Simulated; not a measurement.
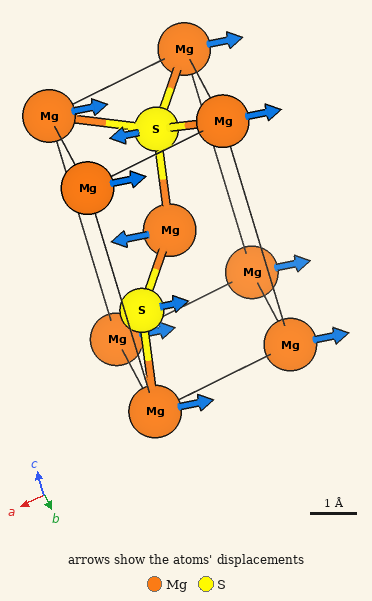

Phonons of crystalline MgS, space group F-43m (No. 216), at the zone centre of a doubled cell. The levels lie at 79 (×2), 270, 330 (×2), 332 (×3), 337 cm⁻¹. One mode is drawn. Displacements are drawn as blue arrows; their common scale and sign are arbitrary. A ball-and-stick model of the cell of the calculation, seen from a free direction.

All numbers below come from DFT PBEsol, scalar-relativistic, plane waves, PAW. Settings: plane-wave cutoff 420 eV; k-point mesh 6 × 6 × 8; occupations gaussian; smearing width 0.05 eV; no spin polarisation.

Frequencies are those without the non-analytic (LO–TO) term.

Question: Which of these frequencies is the drawn mode's?

Answer: The level at 330 cm⁻¹. This is a doubly degenerate mode (one member of the set is drawn), level 3 of 5, counted from below (the three translations aside). All motion is along [2 −1 0] of the drawn cell; atoms of one kind move against one another, with no net shift of any sublattice; it stretches short Mg–S bonds (2.45 Å); the kinetic energy is shared as Mg 55 %, S 45 %. It changes sign from one half of the doubled cell to the other: it belongs to the zone boundary, q = (0, 0, 1/2) in the reciprocal vectors of the undoubled cell.

Time and hardware: the PBEsol phonon run behind this took 54 s on 2 threads of Arm Neoverse V2, with a peak memory of 0.59 GiB. Launch command: `dft run input.yaml --threads 2 --pin off --max-ram 5120MiB --backend cpu --events-out ev --progress --plain --runs-dir out`. The host was shared with other jobs. The program was a development build.
